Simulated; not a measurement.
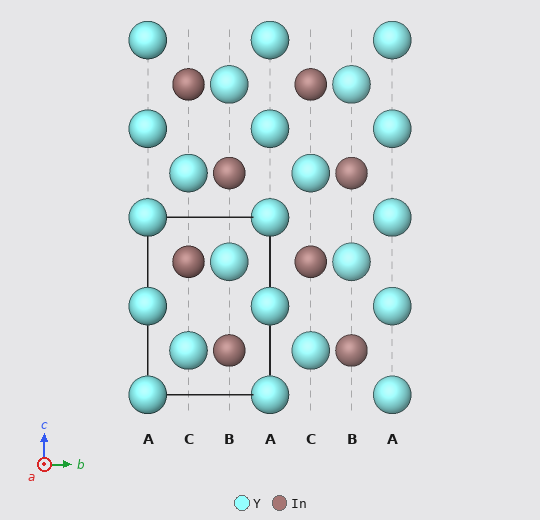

The picture looks along a close-packed row of the hexagonal mesh; c points upwards. The dashed lines mark the three columns A (0, 0), B (1/3, 2/3) and C (2/3, 1/3). The sequence starts with the first layer at or above the cell's origin.

Y2In: a calculation's input that goes back to an entry of the Crystallography Open Database (an earlier step may have relaxed or displaced it).

> Give the sequence of layers in one repeat, with element and column.

Y(A) – In(B)+Y(C) – Y(A) – Y(B)+In(C) (four layers in 6.78 Å).

Timing: the r2SCAN single point behind this (6 atoms in its input) took 3.7 min (wall time) on one thread of Arm Neoverse V1. The host was shared, so the time is rough. The program was a development build.
